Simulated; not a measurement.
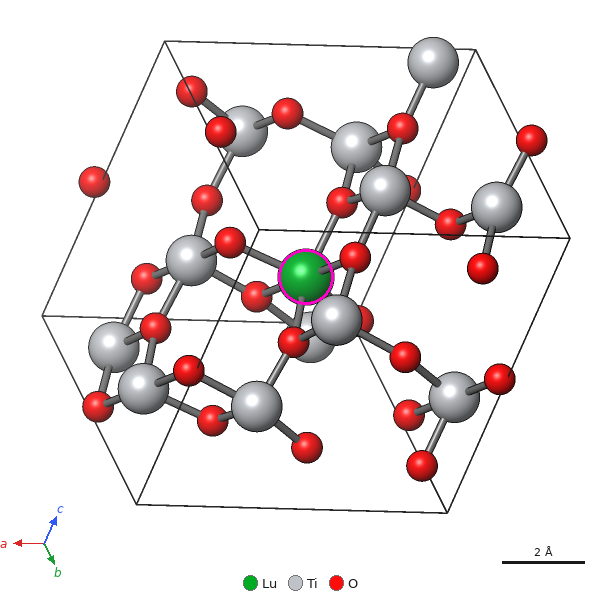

Ball-and-stick drawing of the structure, looking from a general direction. One supercell is framed, with atoms on its boundary repeated. The host is TiO₂, in a cell of 30 sites, and the cell carries a charge of -1. A ring marks the defect's site.

**Which defect is modelled here, and what are its neighbours?**

Lutetium on a titanium site (a substitutional impurity). It is bonded to six O at about 2.1 to 2.2 Å. Some metal-metal contacts may not be counted.

The atoms were relaxed in the host's cell with DFT PBE, scalar-relativistic, plane waves, PAW.

Timing: the PBE relaxation behind this (30 atoms in its input) took 37 s of wall time on 8 threads of Arm Neoverse V1, with a peak memory of 1.2 GiB. The machine was shared, so the time is rough. The program was a development build.
